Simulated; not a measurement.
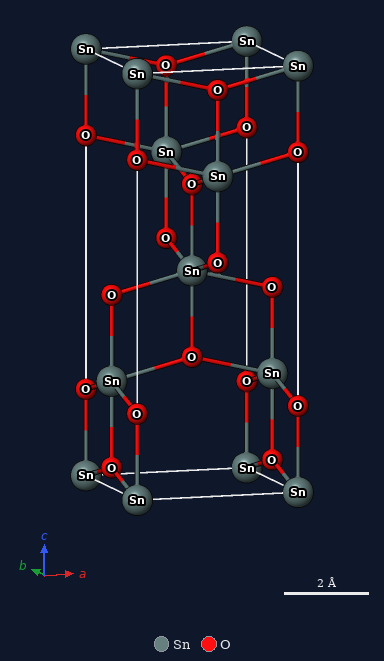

Phonons of crystalline SnO2, at the zone centre. A ball-and-stick model of the conventional cell (2 times the calculation's cell), seen slightly off an axis. Lengths and directions refer to the drawn axes.

All numbers below come from DFT PBE, scalar-relativistic, plane waves, PAW.

The input:
```yaml
crystal:
  lattice:
    - [-2.0261375591, 2.0261375591, 5.1813792081]
    - [2.0261375591, -2.0261375591, 5.1813792081]
    - [2.0261375591, 2.0261375591, -5.1813792081]
  atoms:
    - { symbol: Sn, position: [0.75, 0.25, 0.5] }
    - { symbol: Sn, position: [0.0, 0.0, 0.0] }
    - { symbol: O, position: [0.7975932601, 0.7975932601, 0.0] }
    - { symbol: O, position: [0.9524067399, 0.4524067399, 0.5] }
    - { symbol: O, position: [0.2024067399, 0.2024067399, 0.0] }
    - { symbol: O, position: [0.5475932601, 0.0475932601, 0.5] }
basis:
  ecutwfc: 420
kpoints:
  mp_grid: { grid: [10, 10, 10] }
hamiltonian:
  xc: pbe
scf:
  occupations: { method: gaussian, width: 0.05 }
output:
  eigenvalues: true
phonons:
  method: fd
  supercell: [1, 1, 1]
  amplitude: 0.02
  eigenvectors: true
  dielectric: false
```

Run as
```bash
dft run input.yaml --threads 2 --pin off --max-ram 5120MiB --backend cpu --events-out ev --progress --plain --runs-dir out
```

Frequencies are those without the non-analytic (LO–TO) term.

Which optical modes does it have, at what frequencies, and is it stable there?

The calculation's cell holds 6 atoms, so there are 15 optical modes, in 10 levels. The optical modes span 3E_g + 2E_u + 2B₁g + A₂u + A₁g + B₂u. No level is unstable.

```json
{"level": "1", "symmetry": "E_g", "frequency (cm⁻¹)": "141", "activity": "Raman-active"}
{"level": "2", "symmetry": "E_g", "frequency (cm⁻¹)": "172", "activity": "Raman-active"}
{"level": "3", "symmetry": "E_u", "frequency (cm⁻¹)": "239", "activity": "infrared-active"}
{"level": "4", "symmetry": "B₁g", "frequency (cm⁻¹)": "272", "activity": "Raman-active"}
{"level": "5", "symmetry": "A₂u", "frequency (cm⁻¹)": "421", "activity": "infrared-active"}
{"level": "6", "symmetry": "A₁g", "frequency (cm⁻¹)": "491", "activity": "Raman-active"}
{"level": "7", "symmetry": "B₂u", "frequency (cm⁻¹)": "500", "activity": "silent"}
{"level": "8", "symmetry": "E_u", "frequency (cm⁻¹)": "525", "activity": "infrared-active"}
{"level": "9", "symmetry": "B₁g", "frequency (cm⁻¹)": "550", "activity": "Raman-active"}
{"level": "10", "symmetry": "E_g", "frequency (cm⁻¹)": "695", "activity": "Raman-active"}
```

The displacement patterns (one member of each degenerate set), 6 of the levels:

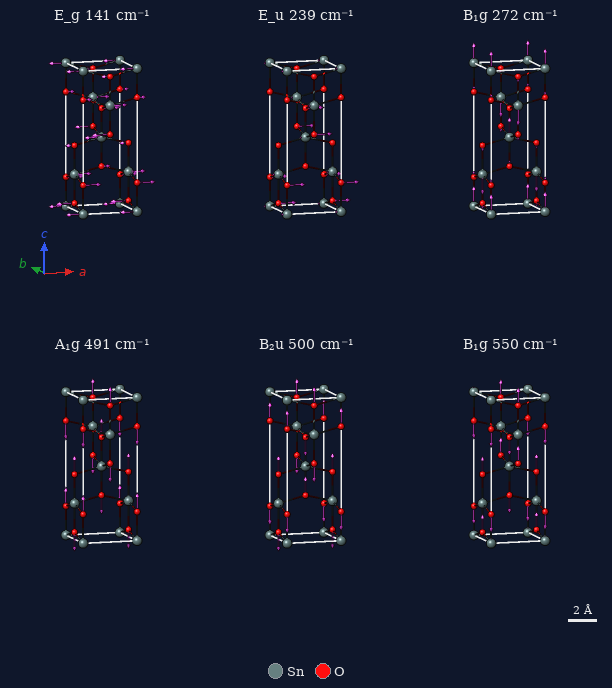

Time and hardware: the PBE phonon run behind this took 1.8 min (wall time) on 2 threads of Intel Xeon 6975P-C (Granite Rapids), with a peak memory of 0.99 GiB. The host was shared, and the program was a development build.
